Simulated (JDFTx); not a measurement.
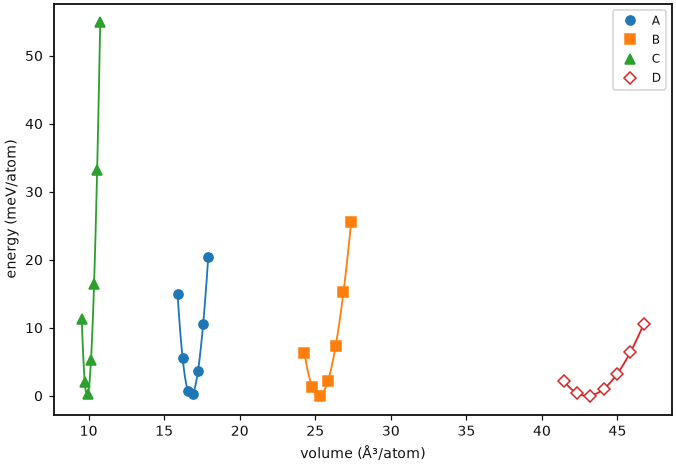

The picture above shows the energy against volume, with one curve for each compound, for CaSe, KI, SrO and TiC (all in space group Fm-3m (No. 225)). The labels are replaced by letters.

Computed with JDFTx 1.7.0 (patched build): plane-wave DFT, no spin polarisation; energies at scaled volumes of the given cell, shape and fractions fixed, counted from the fit's minimum, third-order Birch-Murnaghan fit. Level: PBEsol.

occupations Fermi–Dirac; smearing width 0.05 eV; potentials PseudoDojo SR PBEsol 0.4.1 standard.

> Which letter stands for which compound?

A: SrO; B: CaSe; C: TiC; D: KI.
